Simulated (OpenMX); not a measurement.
## Energy of MgTe along an even scaling of the cell

System: MgTe (Fm-3m, 2 atoms in the cell).
Method: Kohn-Sham DFT of a periodic cell, PBE, OpenMX 2013 PBE set, no spin polarisation (OpenMX 3.8.5).

The 7 runs differ only in the geometry, by an even scaling of the cell at fixed fractional positions. The structure derives from a Materials Project entry.

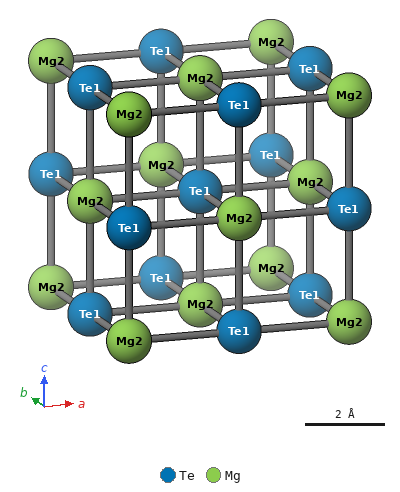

Figure 1. The structure of run 4 (ball-and-stick view of the cell 4 times as large as that of the calculation, set on its symmetry axes, seen slightly off an axis; atoms are numbered from 1 in the order of the input).

## Input of run 4
```
System.CurrrentDirectory             ./
System.Name                          MgTe
DATA.PATH                            ./DFT_DATA13
level.of.stdout                      1
level.of.fileout                     0
Species.Number                       2
<Definition.of.Atomic.Species
  Te  Te7.0-s3p2d2f1         Te_PBE13
  Mg  Mg7.0-s3p2d1           Mg_PBE13
Definition.of.Atomic.Species>

Atoms.Number                         2
Atoms.SpeciesAndCoordinates.Unit     FRAC
<Atoms.SpeciesAndCoordinates
    1  Te    0.5000000000    0.5000000000    0.5000000000   8.000  8.000
    2  Mg    0.0000000000    0.0000000000    0.0000000000   4.000  4.000
Atoms.SpeciesAndCoordinates>

Atoms.UnitVectors.Unit               Ang
<Atoms.UnitVectors
     0.0000000000    2.9723952200    2.9723952200
     2.9723952200    0.0000000000    2.9723952200
     2.9723952200    2.9723952200    0.0000000000
Atoms.UnitVectors>

scf.XcType                           GGA-PBE
scf.SpinPolarization                 off
scf.ElectronicTemperature            580.226
scf.energycutoff                     500.0
scf.maxIter                          100
scf.EigenvalueSolver                 band
scf.Kgrid                            9 9 9
scf.Mixing.Type                      rmm-diisk
scf.Init.Mixing.Weight               0.05
scf.Min.Mixing.Weight                0.001
scf.Max.Mixing.Weight                0.3
scf.Mixing.History                   25
scf.Mixing.StartPulay                8
scf.criterion                        1.0e-8
scf.stress.tensor                    on
MD.Type                              nomd
```

Command:
```bash
openmx MgTe.dat -nt 1 > MgTe.std
```

Run 3 has the same physical settings and fractional positions; its lattice vectors (Å) are:
```
   0.000000    2.952446    2.952446
   2.952446    0.000000    2.952446
   2.952446    2.952446    0.000000
```

## Results, with one run withheld

```tsv
run	volume per atom (Å³)	free energy per atom, from the lowest run given (meV)	gap on the mesh (eV)
1	24.686	35.74	0.57
2	25.211	21.14	0.56
3	25.736	?	?
4	26.262	4.04	0.54
5	26.787	0.47	0.53
6	27.312	0.00	0.51
7	27.837	2.23	0.50
```

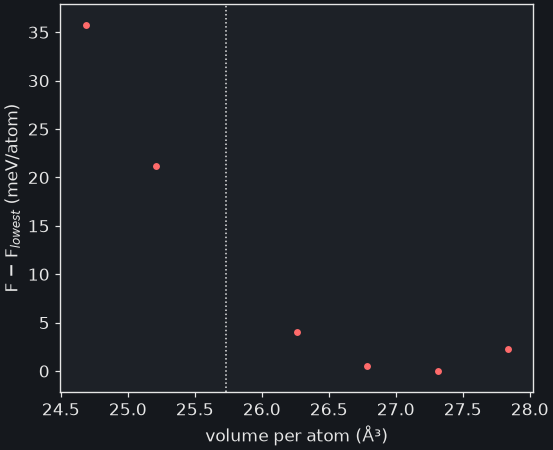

Figure 2. Free energy per atom of the runs given; the dotted line marks run 3.

Estimate the energy of run 3 from the others.

A cubic polynomial in V^(−2/3) (the Birch–Murnaghan form), fitted to the 6 runs given, misses them by at most 0.07 meV per atom. With x = V^(−2/3) − 0.11305 Å⁻², it reads F = 3.5328 + 3165.1 x + 6.8777e+05 x² + 1.3733e+06 x³ (meV per atom). At run 3 it gives 10.74 meV per atom, and the run itself gives 10.77. The fit has its minimum at 27.138 Å³ per atom, where V d²F/dV² gives 43.6 GPa: the bulk modulus at this level, since symmetry fixes the shape and the positions. The gap on the mesh goes, without turning, from 0.57 eV in run 1 to 0.50 eV in run 7; run 3 has 0.55 eV. These are gaps of this functional on this mesh, which can miss the band edges; they aren't the measured gap.

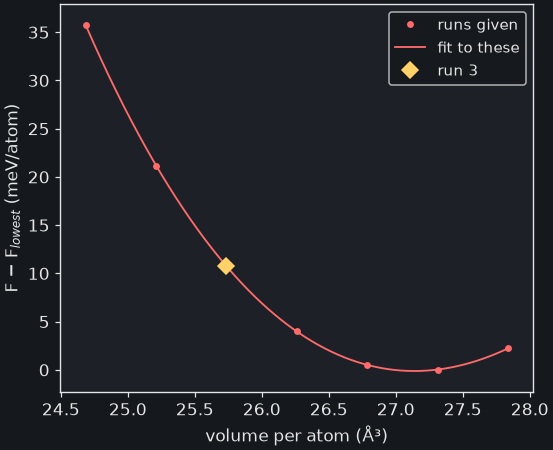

Figure 3. The fit and the withheld run.

## Some lines of the output (run 3)
```
[...]
  Cell_Volume =    347.353949578891 (Bohr^3)
        Total energy (Hartree) at MD = 1
   kloop=0
   kloop=1
   kloop=364
```

Notes: Points of doubt noted for this run: few d functions beyond semicore. With a small basis of atomic orbitals these values can differ much from converged plane-wave results.

Time and hardware: 7 timed runs behind this (PBE single point; inputs of 2 atoms) took 52 to 71 s of wall time each (median 65 s), on one thread of Arm Neoverse V2. The hosts were shared, so the times are rough.
